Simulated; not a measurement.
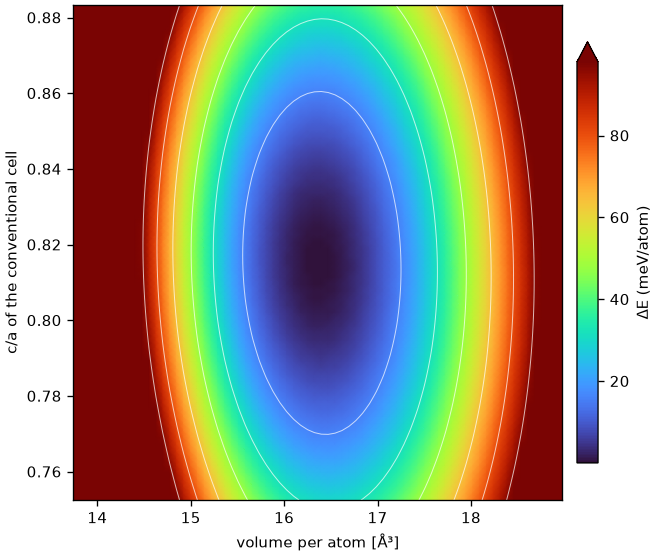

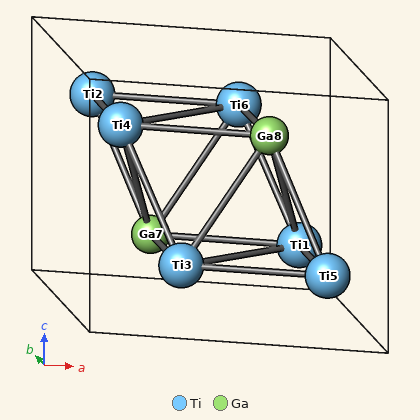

Energy landscape of Ti₃Ga (P6_3/mmc, No. 194; 8 atoms in the cell). The energy is mapped over volume and the cell's shape. The first coordinate is: volume per atom; the second: c/a of the conventional cell. Nothing is relaxed (fractional coordinates fixed). The scan uses a 7 × 7 grid. Points are written as (first, second). All energies are given in meV/atom relative to the lowest grid point. Method: DFT PBE, scalar-relativistic, plane waves, PAW. Settings: cutoff 520 eV, k-mesh 9×9×10 in the order of the run's cell vectors, gaussian smearing 0.15 eV, no spin polarisation.

In the figure: a smooth colour map with a few white contour lines, one colour for all values above the top of the scale. Between grid points the surface is interpolated. The second picture is the structure at the lowest point

**Where are the wells?**

The lowest grid point is at (16.36 Å³, 0.815). It is the only kind of minimum in the scanned range. The highest grid point, (13.74 Å³, 0.752), lies 250 meV/atom above the lowest. Round the minimum the two coordinates are nearly uncoupled.

Grid values (meV/atom):

| c/a of the conventional cell ↓, volume per atom → | 13.74 | 14.62 | 15.49 | 16.36 | 17.23 | 18.11 | 18.98 |
| --- | --- | --- | --- | --- | --- | --- | --- |
| 0.883 | 244 | 121 | 56 | 36 | 49 | 89 | 149 |
| 0.860 | 219 | 98 | 35 | 16 | 31 | 72 | 133 |
| 0.837 | 206 | 86 | 22 | 4 | 19 | 61 | 123 |
| 0.815 | 204 | 83 | 19 | 0 | 15 | 57 | 119 |
| 0.794 | 212 | 89 | 24 | 4 | 18 | 59 | 121 |
| 0.773 | 228 | 103 | 36 | 14 | 27 | 67 | 127 |
| 0.752 | 250 | 123 | 54 | 30 | 41 | 79 | 138 |

The input of one point:

```yaml
crystal:
  lattice:
    - [5.7017309777, 0.0, 0.0]
    - [-2.8508654888, 4.9378438722, 0.0]
    - [0.0, 0.0, 4.6487162647]
  atoms:
    - { symbol: Ti, position: [0.8300126842, 0.6600253685, 0.25] }
    - { symbol: Ti, position: [0.1699873158, 0.8300126842, 0.75] }
    - { symbol: Ti, position: [0.3399746315, 0.1699873158, 0.25] }
    - { symbol: Ti, position: [0.1699873158, 0.3399746315, 0.75] }
    - { symbol: Ti, position: [0.8300126842, 0.1699873158, 0.25] }
    - { symbol: Ti, position: [0.6600253685, 0.8300126842, 0.75] }
    - { symbol: Ga, position: [0.3333333333, 0.6666666667, 0.25] }
    - { symbol: Ga, position: [0.6666666667, 0.3333333333, 0.75] }
basis:
  ecutwfc: 520.0
kpoints:
  mp_grid: { grid: [9, 9, 10] }
hamiltonian:
  xc: pbe
scf:
  occupations: { method: gaussian, width: 0.15 }
output:
  forces: true
  stress: true
  eigenvalues: true
```

Each point was launched as `dft run input.yaml --threads 4 --pin off --max-ram 8192MiB --backend cpu --events-out ev --progress --plain --runs-dir out`. The whole map (49 points run) took 18 min on 4 threads of Arm Neoverse N1, on a shared host.
